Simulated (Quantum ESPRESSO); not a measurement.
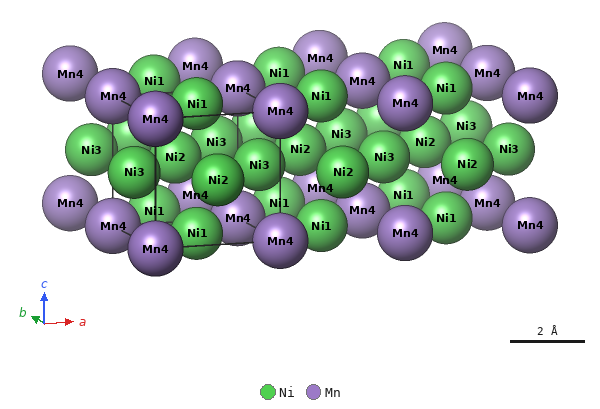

The input geometry (spheres-only view of the cell of the calculation, repeated 3 × 2 × 1, seen slightly off an axis; atoms are numbered from 1 in the order of the input). An atom can appear more than once, as a periodic image.

**Projected density-of-states run of MnNi3 (part 1 of 2)**

MnNi3 (Pm-3m, 4 atoms in the cell), computed with Kohn-Sham DFT of a periodic cell, PBEsol, GBRV 1.5 PBEsol, spin-polarised (Quantum ESPRESSO 7.5).

The structure derives from an entry of the Crystallography Open Database.

Input:
```
&CONTROL
  calculation = 'scf'
  prefix = 'pwscf'
  outdir = './tmp'
  pseudo_dir = './pseudo'
  tprnfor = .true.
  tstress = .true.
  disk_io = 'low'
/
&SYSTEM
  ibrav = 0
  nat = 4
  ntyp = 3
  ecutwfc = 45
  ecutrho = 360
  nbnd = 49
  occupations = 'smearing'
  smearing = 'fd'
  degauss = 0.00367493
  nspin = 2
  starting_magnetization(1) = 0.0556
  starting_magnetization(2) = -0.0278
  starting_magnetization(3) = -0.1333
/
&ELECTRONS
  conv_thr = 8d-10
  electron_maxstep = 120
  mixing_beta = 0.3
/
ATOMIC_SPECIES
Ni1   58.6934 ni_pbesol_v1.4.uspp.F.UPF
Ni2   58.6934 ni_pbesol_v1.4.uspp.F.UPF
Mn    54.9380 mn_pbesol_v1.5.uspp.F.UPF
CELL_PARAMETERS angstrom
   3.5930000000    0.0000000000    0.0000000000
   0.0000000000    3.5930000000    0.0000000000
   0.0000000000    0.0000000000    3.5930000000
ATOMIC_POSITIONS angstrom
Ni1    1.7965000000    1.7965000000    0.0000000000
Ni2    1.7965000000    0.0000000000    1.7965000000
Ni1    0.0000000000    1.7965000000    1.7965000000
Mn     0.0000000000    0.0000000000    0.0000000000
K_POINTS automatic
3 3 3 0 0 0
```

File nscf.in:
```
&CONTROL
  calculation = 'nscf'
  prefix = 'pwscf'
  outdir = './tmp'
  pseudo_dir = './pseudo'
  disk_io = 'low'
/
&SYSTEM
  ibrav = 0
  nat = 4
  ntyp = 3
  ecutwfc = 45
  ecutrho = 360
  nbnd = 49
  occupations = 'tetrahedra_opt'
  nspin = 2
  starting_magnetization(1) = 0.0556
  starting_magnetization(2) = -0.0278
  starting_magnetization(3) = -0.1333
/
&ELECTRONS
  conv_thr = 1d-08
  electron_maxstep = 120
  mixing_beta = 0.3
  startingwfc = 'random'
/
ATOMIC_SPECIES
Ni1   58.6934 ni_pbesol_v1.4.uspp.F.UPF
Ni2   58.6934 ni_pbesol_v1.4.uspp.F.UPF
Mn    54.9380 mn_pbesol_v1.5.uspp.F.UPF
CELL_PARAMETERS angstrom
   3.5930000000    0.0000000000    0.0000000000
   0.0000000000    3.5930000000    0.0000000000
   0.0000000000    0.0000000000    3.5930000000
ATOMIC_POSITIONS angstrom
Ni1    1.7965000000    1.7965000000    0.0000000000
Ni2    1.7965000000    0.0000000000    1.7965000000
Ni1    0.0000000000    1.7965000000    1.7965000000
Mn     0.0000000000    0.0000000000    0.0000000000
K_POINTS automatic
5 5 5 0 0 0
```

File projwfc.in:
```
&PROJWFC
  prefix = 'pwscf'
  outdir = './tmp'
  filpdos = 'p'
  Emin = 2
  Emax = 27
  DeltaE = 0.05
/
```

Machine: 2 threads of Arm Neoverse V2, 24 GiB of memory available, shared host.

Launch command:
```bash
OMP_NUM_THREADS=1 mpirun -n 2 pw.x -nk 2 -in pw.in > pw.out
OMP_NUM_THREADS=1 mpirun -n 2 pw.x -nk 2 -in nscf.in > nscf.out
OMP_NUM_THREADS=1 mpirun -n 1 projwfc.x -in projwfc.in > projwfc.out
```

Log:
```
This program is part of the open-source Quantum ESPRESSO suite
     for quantum simulation of materials; please cite
         "P. Giannozzi et al., J. Phys.:Condens. Matter 21 395502 (2009);
         "P. Giannozzi et al., J. Phys.:Condens. Matter 29 465901 (2017);
         "P. Giannozzi et al., J. Chem. Phys. 152 154105 (2020);
          URL
     in publications or presentations arising from this work. More details at

     Message from routine setup:
     using ibrav=0 with symmetry is DISCOURAGED, use correct ibrav instead

     K-points division:     npool     =       2
     Subspace diagonalization in iterative solution of the eigenvalue problem:
     a serial algorithm will be used

     G-vector sticks info
     --------------------
     sticks:   dense  smooth     PW     G-vecs:    dense   smooth      PW
     Sum        1313     665    193                36137    12893    2007

     Using Slab Decomposition

     bravais-lattice index     =            0
     lattice parameter (alat)  =       6.7898  a.u.
     unit-cell volume          =     313.0172 (a.u.)^3
     number of atoms/cell      =            4
     number of atomic types    =            3
     number of electrons       =        69.00
     number of Kohn-Sham states=           49
     kinetic-energy cutoff     =      45.0000  Ry
     charge density cutoff     =     360.0000  Ry
     scf convergence threshold =      8.0E-10
     mixing beta               =       0.3000
     number of iterations used =            8  plain     mixing
     Exchange-correlation= SLA  PW   PSX  PSC
                           (   1   4  10   8   0   0   0)

     celldm(1)=   6.789786  celldm(2)=   0.000000  celldm(3)=   0.000000
     celldm(4)=   0.000000  celldm(5)=   0.000000  celldm(6)=   0.000000

     crystal axes: (cart. coord. in units of alat)
               a(1) = (   1.000000   0.000000   0.000000 )
               a(2) = (   0.000000   1.000000   0.000000 )
               a(3) = (   0.000000   0.000000   1.000000 )

     reciprocal axes: (cart. coord. in units 2 pi/alat)
               b(1) = (  1.000000  0.000000  0.000000 )
               b(2) = (  0.000000  1.000000  0.000000 )
               b(3) = (  0.000000  0.000000  1.000000 )

     PseudoPot. # 1 for Ni read from file:
     ni_pbesol_v1.4.uspp.F.UPF
     Pseudo is Ultrasoft + core correction, Zval = 18.0
     Generated by new atomic code, or converted to UPF format
     Using radial grid of  865 points,  6 beta functions with:
                l(1) =   0
                l(2) =   0
                l(3) =   1
                l(4) =   1
                l(5) =   2
                l(6) =   2
     Q(r) pseudized with 10 coefficients,  rinner =    0.980   0.980   0.980
                                                       0.980   0.980

     PseudoPot. # 2 for Ni read from file:
     ni_pbesol_v1.4.uspp.F.UPF
     Pseudo is Ultrasoft + core correction, Zval = 18.0
     Generated by new atomic code, or converted to UPF format
     Using radial grid of  865 points,  6 beta functions with:
                l(1) =   0
                l(2) =   0
                l(3) =   1
                l(4) =   1
                l(5) =   2
                l(6) =   2
     Q(r) pseudized with 10 coefficients,  rinner =    0.980   0.980   0.980
                                                       0.980   0.980

     PseudoPot. # 3 for Mn read from file:
     mn_pbesol_v1.5.uspp.F.UPF
     Pseudo is Ultrasoft + core correction, Zval = 15.0
     Generated by new atomic code, or converted to UPF format
     Using radial grid of  859 points,  6 beta functions with:
                l(1) =   0
                l(2) =   0
                l(3) =   1
                l(4) =   1
                l(5) =   2
                l(6) =   2
     Q(r) pseudized with  8 coefficients,  rinner =    0.950   0.950   0.950
                                                       0.950   0.950

     atomic species   valence    mass     pseudopotential
     Ni1              18.00    58.69340     Ni( 1.00)
     Ni2              18.00    58.69340     Ni( 1.00)
     Mn               15.00    54.93800     Mn( 1.00)

     Starting magnetic structure
     atomic species   magnetization
     Ni1             0.056
     Ni2            -0.028
     Mn             -0.133

     16 Sym. Ops., with inversion, found

   Cartesian axes

     site n.     atom                  positions (alat units)
         1        Ni1    tau(   1) = (   0.5000000   0.5000000   0.0000000  )
         2        Ni2    tau(   2) = (   0.5000000   0.0000000   0.5000000  )
         3        Ni1    tau(   3) = (   0.0000000   0.5000000   0.5000000  )
         4        Mn     tau(   4) = (   0.0000000   0.0000000   0.0000000  )

     number of k points=     6  Fermi-Dirac smearing, width (Ry)=  0.0037
                       cart. coord. in units 2pi/alat
        k(    1) = (   0.0000000   0.0000000   0.0000000), wk =   0.0370370
        k(    2) = (   0.0000000   0.0000000   0.3333333), wk =   0.1481481
        k(    3) = (   0.0000000   0.3333333   0.3333333), wk =   0.2962963
        k(    4) = (   0.3333333   0.3333333   0.3333333), wk =   0.2962963
        k(    5) = (   0.0000000   0.3333333   0.0000000), wk =   0.0740741
        k(    6) = (   0.3333333   0.0000000   0.3333333), wk =   0.1481481

     Dense  grid:    36137 G-vectors     FFT dimensions: (  45,  45,  45)

     Smooth grid:    12893 G-vectors     FFT dimensions: (  30,  30,  30)

     Check: negative core charge=   -0.000014
     Generating pointlists ...
     new r_m :   0.2917 (alat units)  1.9805 (a.u.) for type    1
     new r_m :   0.2917 (alat units)  1.9805 (a.u.) for type    2
     new r_m :   0.2917 (alat units)  1.9805 (a.u.) for type    3

     Initial potential from superposition of free atoms

     starting charge      62.4999, renormalised to      69.0000
     Starting wfcs are   52 randomized atomic wfcs

     Self-consistent Calculation

     iteration #  1     ecut=    45.00 Ry     beta= 0.30
     Davidson diagonalization with overlap
     ethr =  1.00E-02,  avg # of iterations =  3.9

     total energy              =   -1216.71079744 Ry
     estimated scf accuracy    <      97.33954620 Ry

     total magnetization       =    -0.67 Bohr mag/cell
     absolute magnetization    =     1.44 Bohr mag/cell

     iteration #  2     ecut=    45.00 Ry     beta= 0.30
     Davidson diagonalization with overlap
     ethr =  1.00E-02,  avg # of iterations =  3.0

     total energy              =   -1236.67467752 Ry
     estimated scf accuracy    <      42.36991061 Ry

     total magnetization       =    -0.15 Bohr mag/cell
     absolute magnetization    =     0.30 Bohr mag/cell

     iteration #  3     ecut=    45.00 Ry     beta= 0.30
     Davidson diagonalization with overlap
     ethr =  1.00E-02,  avg # of iterations =  3.0

     total energy              =   -1239.32367191 Ry
     estimated scf accuracy    <       4.36005962 Ry

     total magnetization       =    -0.41 Bohr mag/cell
     absolute magnetization    =     2.46 Bohr mag/cell

     iteration #  4     ecut=    45.00 Ry     beta= 0.30
     Davidson diagonalization with overlap
     ethr =  6.32E-03,  avg # of iterations =  1.4

     total energy              =   -1239.82406781 Ry
     estimated scf accuracy    <      11.68622942 Ry

     total magnetization       =    -0.98 Bohr mag/cell
     absolute magnetization    =     1.20 Bohr mag/cell

     iteration #  5     ecut=    45.00 Ry     beta= 0.30
     Davidson diagonalization with overlap
     ethr =  6.32E-03,  avg # of iterations =  1.0

     total energy              =   -1240.34183258 Ry
     estimated scf accuracy    <       0.25210267 Ry

     total magnetization       =    -2.85 Bohr mag/cell
     absolute magnetization    =     3.04 Bohr mag/cell

     iteration #  6     ecut=    45.00 Ry     beta= 0.30
     Davidson diagonalization with overlap
     ethr =  3.65E-04,  avg # of iterations =  2.2

     total energy              =   -1240.34767966 Ry
     estimated scf accuracy    <       1.70555575 Ry

     total magnetization       =    -2.97 Bohr mag/cell
     absolute magnetization    =     3.02 Bohr mag/cell

     iteration #  7     ecut=    45.00 Ry     beta= 0.30
     Davidson diagonalization with overlap
     ethr =  3.65E-04,  avg # of iterations =  1.0

     total energy              =   -1240.37108381 Ry
     estimated scf accuracy    <       0.87576249 Ry

     total magnetization       =    -3.06 Bohr mag/cell
     absolute magnetization    =     3.13 Bohr mag/cell

     iteration #  8     ecut=    45.00 Ry     beta= 0.30
     Davidson diagonalization with overlap
     ethr =  3.65E-04,  avg # of iterations =  1.0

     total energy              =   -1240.30358447 Ry
     estimated scf accuracy    <       0.65585361 Ry

     total magnetization       =    -3.07 Bohr mag/cell
     absolute magnetization    =     3.23 Bohr mag/cell

     iteration #  9     ecut=    45.00 Ry     beta= 0.30
     Davidson diagonalization with overlap
     ethr =  3.65E-04,  avg # of iterations =  1.1

     negative rho (up, down):  1.477E-04 0.000E+00

     total energy              =   -1240.36833310 Ry
     estimated scf accuracy    <       0.05242638 Ry

     total magnetization       =    -4.20 Bohr mag/cell
     absolute magnetization    =     4.41 Bohr mag/cell

     iteration # 10     ecut=    45.00 Ry     beta= 0.30
     Davidson diagonalization with overlap
     ethr =  7.60E-05,  avg # of iterations =  2.2

     negative rho (up, down):  9.006E-05 0.000E+00

     total energy              =   -1240.36791955 Ry
     estimated scf accuracy    <       0.14557871 Ry

     total magnetization       =    -4.43 Bohr mag/cell
     absolute magnetization    =     4.70 Bohr mag/cell

     iteration # 11     ecut=    45.00 Ry     beta= 0.30
     Davidson diagonalization with overlap
     ethr =  7.60E-05,  avg # of iterations =  1.0

     negative rho (up, down):  4.955E-05 0.000E+00

     total energy              =   -1240.36554253 Ry
     estimated scf accuracy    <       0.07440471 Ry

     total magnetization       =    -4.39 Bohr mag/cell
     absolute magnetization    =     4.65 Bohr mag/cell

     iteration # 12     ecut=    45.00 Ry     beta= 0.30
     Davidson diagonalization with overlap
     ethr =  7.60E-05,  avg # of iterations =  1.1

     negative rho (up, down):  1.783E-04 0.000E+00

     total energy              =   -1240.36608198 Ry
     estimated scf accuracy    <       0.01391126 Ry

     total magnetization       =    -4.40 Bohr mag/cell
     absolute magnetization    =     4.69 Bohr mag/cell

     iteration # 13     ecut=    45.00 Ry     beta= 0.30
     Davidson diagonalization with overlap
     ethr =  2.02E-05,  avg # of iterations =  1.4

     total energy              =   -1240.36791422 Ry
     estimated scf accuracy    <       0.03831434 Ry

     total magnetization       =    -4.64 Bohr mag/cell
     absolute magnetization    =     4.99 Bohr mag/cell

     iteration # 14     ecut=    45.00 Ry     beta= 0.30
     Davidson diagonalization with overlap
     ethr =  2.02E-05,  avg # of iterations =  1.5

     total energy              =   -1240.37153781 Ry
     estimated scf accuracy    <       0.01175584 Ry

     total magnetization       =    -4.60 Bohr mag/cell
     absolute magnetization    =     4.97 Bohr mag/cell

     iteration # 15     ecut=    45.00 Ry     beta= 0.30
     Davidson diagonalization with overlap
     ethr =  1.70E-05,  avg # of iterations =  1.0

     total energy              =   -1240.37217636 Ry
     estimated scf accuracy    <       0.00323439 Ry

     total magnetization       =    -4.76 Bohr mag/cell
     absolute magnetization    =     5.19 Bohr mag/cell

     iteration # 16     ecut=    45.00 Ry     beta= 0.30
     Davidson diagonalization with overlap
     ethr =  4.69E-06,  avg # of iterations =  3.1

     total energy              =   -1240.37240380 Ry
     estimated scf accuracy    <       0.00016256 Ry

     total magnetization       =    -4.77 Bohr mag/cell
     absolute magnetization    =     5.24 Bohr mag/cell

     iteration # 17     ecut=    45.00 Ry     beta= 0.30
     Davidson diagonalization with overlap
     ethr =  2.36E-07,  avg # of iterations =  2.0

     total energy              =   -1240.37253764 Ry
     estimated scf accuracy    <       0.00016336 Ry
```

Cost: the Quantum ESPRESSO run behind this (4 atoms in its input) took 53 s of wall time on 2 MPI ranks of Arm Neoverse V2. The machine was shared with other jobs.
